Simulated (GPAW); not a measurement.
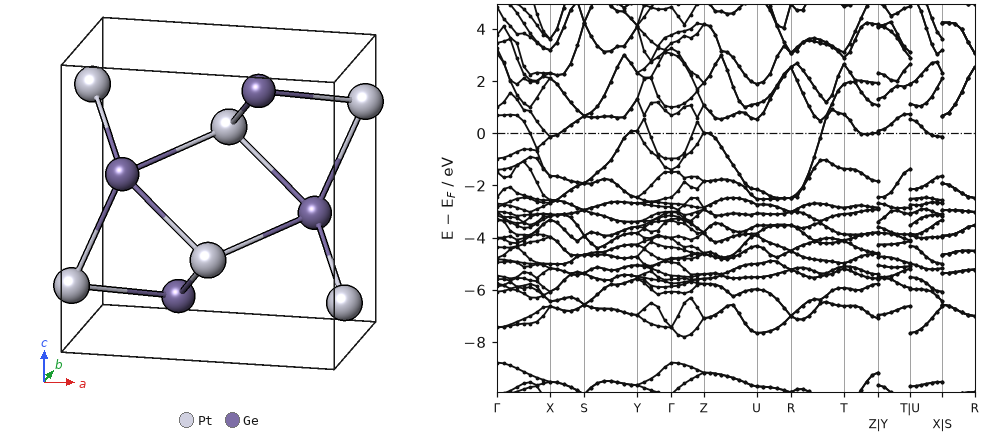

Band structure, beside the structure. Energies are counted from the Fermi level.

System: PtGe, space group Pnma, 8 atoms in the cell; a = 5.72 Å, b = 3.70 Å, c = 6.08 Å, α = 90.00°, β = 90.00°, γ = 90.00°.

Level of theory: PBEsol, PAW data sets generated in the run's folder for this functional, no spin polarisation, no spin-orbit coupling, 3×5×3 k mesh, 600 eV cutoff, Fermi-Dirac smearing of 0.05 eV; code GPAW.

Does this material conduct, going by its bands?

Answer. A metal: 4 bands cross the Fermi level along this path.

Which levels at T lie nearest to the Fermi level?

Answer. At T the nearest levels lie 1.36 eV below and 0.74 eV above the Fermi level.

The k mesh is coarse (spacing up to 0.37 Å⁻¹), so the values aren't converged. Spin-orbit coupling is left out, which matters for Pt. Bands are joined in order of energy, so crossings between the computed points show as kinks or gaps. In reduced coordinates of the cell that was run, X is (0, −0.5, 0), S is (−0.5, −0.5, 0), Y is (−0.5, 0, 0), Z is (0, 0, −0.5), U is (0, −0.5, −0.5), R is (−0.5, −0.5, −0.5) and T is (−0.5, 0, −0.5).

Time and hardware: the PBEsol band structure behind this (8 atoms in its input) took 9.3 min of wall time on one thread of Arm Neoverse V2. The host was shared with other jobs.
